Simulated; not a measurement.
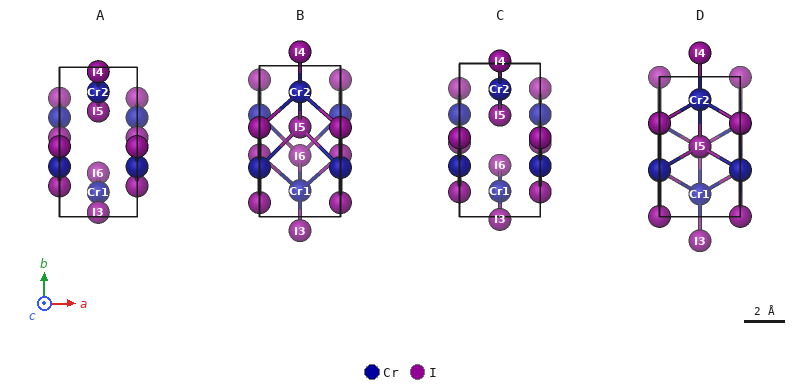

4 geometries from one relaxation of crystalline CrI2 (built on the CrI2-type type) (coarse preliminary run), in shuffled order. Style: ball-and-stick. Shown: the conventional cell (2 times the calculation's cell), along the c axis. Lengths and directions refer to the drawn axes.

Method: DFT PBE, scalar-relativistic, plane waves, PAW. (plane-wave cutoff 420 eV; k-point mesh 6 × 6 × 2; occupations gaussian; smearing width 0.05 eV; collinear spin; cell and atoms relaxed; force threshold 0.03 eV/Å; at most 60 steps)

Q: Order the frames from highest to lowest energy.

A: A, C, B, D. They are steps 0, 3, 6, 12, at +20.031 eV per cell of the calculation, +2.945 eV per cell of the calculation, +1.232 eV per cell of the calculation relative to the last. The largest moves relative to the cell, 1.45 Å, are those of I5 and I6. I6 goes roughly along +b. By element the largest moves are I 1.45 Å, Cr 0.01 Å. The volume changes by +5.1 %, with a 3.928 → 4.097 Å (+4.3 %), b 7.585 → 7.101 Å (−6.4 %), c 13.598 → 14.640 Å (+7.7 %). Some distances before and after: Cr1–I6 1.903 → 2.865 Å, Cr1–I6 (another image) 3.800 → 2.865 Å, Cr1–I3 1.934 → 2.863 Å, Cr1–I3 (another image) 3.778 → 2.863 Å. New bonds form, among them: Cr1–I3 (3.78 → 2.86 Å), Cr1–I6 (3.80 → 2.86 Å), Cr2–I4 (3.78 → 2.86 Å), Cr2–I5 (3.80 → 2.86 Å). The space group stays Cmc2_1 (No. 36). Over 11 accepted moves (12 points after the start) the energy falls by 20.031 eV per cell of the calculation. Largest force component: 18 eV/Å at the start, 0.0046 eV/Å at the end. Pressure: 41.29 GPa at the start and −0.01 GPa at the end. At 1 point the geometry stayed and the basis and grid were re-selected for the new cell (energy shift of 4.5 meV per cell of the calculation at most each time). Cost: 5.7 min on 4 threads of Arm Neoverse V2 (shared host), peak memory 0.93 GiB.

Limits of the set-up: layers or molecules are held without a dispersion correction, so any spacing between them is unreliable.
